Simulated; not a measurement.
## Li2Se: 6 runs along one coordinate

System: Li2Se (Fm-3m, 3 atoms in the cell).
Method: DFT r2SCAN, scalar-relativistic, plane waves, PAW, no spin polarisation.

The 6 runs differ only in the geometry, by an even scaling of the cell at fixed fractional positions. The structure derives from an entry of the Crystallography Open Database.

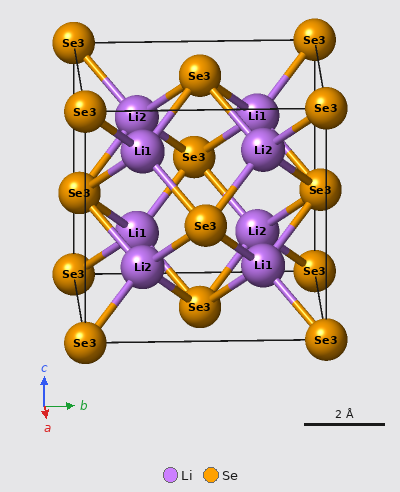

Figure 1. The structure of run 4 (ball-and-stick view of the cell 4 times as large as that of the calculation, set on its symmetry axes, seen at an oblique angle; atoms are numbered from 1 in the order of the input).

## Input of run 4
```yaml
crystal:
  lattice:
    - [0.0, 3.0230486611, 3.0230486611]
    - [3.0230486611, 0.0, 3.0230486611]
    - [3.0230486611, 3.0230486611, 0.0]
  atoms:
    - { symbol: Li, position: [0.25, 0.25, 0.25] }
    - { symbol: Li, position: [0.75, 0.75, 0.75] }
    - { symbol: Se, position: [0.0, 0.0, 0.0] }
basis:
  ecutwfc: 500
kpoints:
  mp_grid: { grid: [8, 8, 8] }
hamiltonian:
  xc: r2scan
scf:
  occupations: { method: gaussian, width: 0.02 }
output:
  forces: true
  stress: true
  eigenvalues: true
```

Command:
```bash
dft run input.yaml --threads 1 --pin off --max-ram 2560MiB --backend cpu --events-out ev --progress --plain --runs-dir out
```

Run 2 differs from it as follows:
```diff
-    - [0.0, 3.0230486611, 3.0230486611]
-    - [3.0230486611, 0.0, 3.0230486611]
-    - [3.0230486611, 3.0230486611, 0.0]
+    - [0.0, 2.9323018941, 2.9323018941]
+    - [2.9323018941, 0.0, 2.9323018941]
+    - [2.9323018941, 2.9323018941, 0.0]
```

## Results, with one run withheld

| run | volume per atom (Å³) | free energy per atom, from the lowest run given (meV) | pressure (GPa) | gap on the mesh (eV) |
| --- | --- | --- | --- | --- |
| 1 | 15.736 | 32.63 | 5.74 | 3.36 |
| 2 | 16.809 | ? | ? | ? |
| 3 | 17.345 | 0.00 | 1.11 | 3.45 |
| 4 | 18.418 | 0.02 | −1.01 | 3.50 |
| 5 | 18.955 | 4.85 | −1.86 | 3.51 |
| 6 | 19.670 | 15.34 | −2.81 | 3.53 |

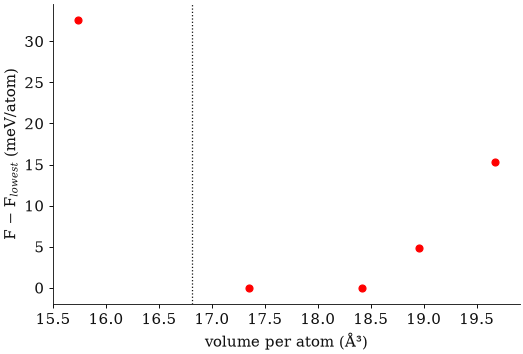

Figure 2. Free energy per atom of the runs given; the dotted line marks run 2.

Estimate the energy of run 2 from the others.

A cubic polynomial in V^(−2/3) (the Birch–Murnaghan form), fitted to the 5 runs given, misses them by under 0.01 meV per atom. With x = V^(−2/3) − 0.14595 Å⁻², it reads F = −1.7342 − 151.77 x + 2.0673e+05 x² − 71720 x³ (meV per atom). At run 2 it gives 5.86 meV per atom, and the run itself gives 5.86. The slope of the fit gives a pressure −dF/dV of 2.43 GPa there, and the run prints 2.43 GPa. The fit has its minimum at 17.867 Å³ per atom, where V d²F/dV² gives 35.3 GPa: the bulk modulus at this level, since symmetry fixes the shape and the positions. The gap on the mesh goes, without turning, from 3.36 eV in run 1 to 3.53 eV in run 6; run 2 has 3.43 eV. These are gaps of this functional on this mesh, which can miss the band edges; they aren't the measured gap.

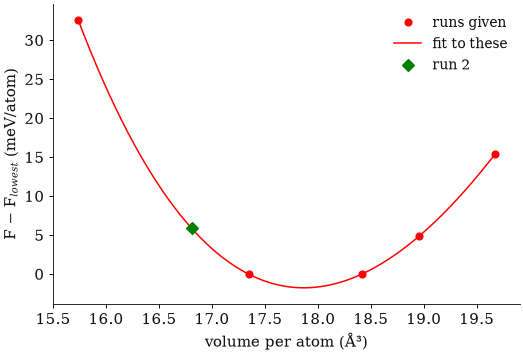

Figure 3. The fit and the withheld run.

## Output, shortened to warnings, some set-up lines, iterations and results (run 2)
```
Basis set: ecut = 500 eV, 1243 PW (Γ), exchange–correlation on 128×128×128 points (64 copies of the dense FFT grid, shifted against one another)
Symmetry: 48 space group operations
k-points: 29 of 512
Initial density: superposition of atomic densities (neutral atoms: chi_scale 0, normalization atom), corrected by the library's trained network
[...]
SCF iter   1: F=—  HF=-5892.596366 eV  |F-HF|=—  |Δ(HF+E_count)|=         —  Δρ=3.83e-3  dr2=1.09e-2  dr2_τ=8.93e-3  ethr=1.77e-3  ⟨swp⟩=6.0  Hψ=2110  notcnv=0
SCF iter   2: F=—  HF=-5892.658846 eV  |F-HF|=—  |Δ(HF+E_count)|=   6.25e-2  Δρ=1.61e-3  dr2=8.21e-4  dr2_τ=9.85e-5  ethr=4.94e-5  ⟨swp⟩=3.0  Hψ=1208  notcnv=0
SCF iter   3: F=—  HF=-5892.659315 eV  |F-HF|=—  |Δ(HF+E_count)|=   4.69e-4  Δρ=6.95e-4  dr2=1.79e-4  dr2_τ=5.52e-6  ethr=3.73e-6  ⟨swp⟩=2.0  Hψ=853  notcnv=0
SCF iter   4: F=—  HF=-5892.659398 eV  |F-HF|=—  |Δ(HF+E_count)|=   8.29e-5  Δρ=6.48e-5  dr2=1.93e-6  dr2_τ=7.90e-8  ethr=8.13e-7  ⟨swp⟩=2.0  Hψ=657  notcnv=0
SCF iter   5: F=—  HF=-5892.659397 eV  |F-HF|=—  |Δ(HF+E_count)|=   1.02e-6  Δρ=1.14e-5  dr2=7.17e-8  dr2_τ=2.70e-9  ethr=8.77e-9  ⟨swp⟩=2.0  Hψ=545  notcnv=0
SCF iter   6: F=-5892.659397 eV  HF=-5892.659397 eV  |F-HF|=1.03e-8  |Δ(HF+E_count)|=   6.72e-8  Δρ=4.08e-6  dr2=6.01e-9  dr2_τ=2.77e-10  ethr=3.26e-10  ⟨swp⟩=2.0  Hψ=1449  …
SCF 1 converged in 6 iterations: F = -5892.659397 eV  dr2 = 6.01e-9
SCF converged after 6 iterations
Free energy (F): -5892.659397 eV
Harris-Foulkes:  -5892.659397 eV  (|F-HF|=1.03e-8)
Internal energy: -5892.659397 eV  (E = F + TS)
E sigma→0 (E₀):  -5892.659397 eV
Fermi energy:    5.424927 eV
--- Per-component energies (eV) ---
  E_band       = -597.082332
  E_kinetic    = 166.250779
  E_local      = -2953.584358  (includes V_loc(G=0)·N_el)
  E_nonlocal   = -662.740271
  E_hartree    = 1404.239180
  E_xc         = -121.559102
  E_vxc        = -138.686081  (∫ρ·V_xc dr)
  E_paw        = -1968.123860  (= ΣΔE_a)
  E_vpaw       = 176.161614  (= ΣTr[D̂ρ^β])
  E_aug_tail   = -0.000419  (compensation charges beyond the density's cutoff)
  E_vtau       = 7.038994  (kinetic-family band-sum trace: ∫τ·v_τ [+ j·A + Jᵃ·Aᵃ] dr)
  E_ewald      = -1755.376575
  E_core_change = -1.764770  (= ΣΔE_core)
  E_smearing   = -0.000000  (= −TS)
  E_closure    = -0.000000  (closes the sum)
  Σ components = -5892.659397   (vs F -5892.659397, Δ=0.00e0)
--- Forces (eV/Å), atoms counted from 1 ---
  atom   1  Li    -0.00000000    -0.00000000     0.00000000
  atom   2  Li    -0.00000000    -0.00000000    -0.00000000
  atom   3  Se    -0.00000000    -0.00000000    -0.00000000
  max |Σ_I F_I| component: 3.24e-17 eV/Å
--- Stress (GPa, compression-positive) ---
        2.425478      -0.000000      -0.000000
       -0.000000       2.425478       0.000000
        0.000000       0.000000       2.425478
  P = ⅓ Tr σ = 2.4255 GPa (24.255 kbar)
```

Timing: 6 timed runs behind this (r2SCAN single point; inputs of 3 atoms) took 6.9 to 9.2 s of wall time each (median 8.3 s), on one thread of Intel Xeon at 2.5 GHz (Skylake/Cascade Lake). The hosts were shared, and the program was a development build.
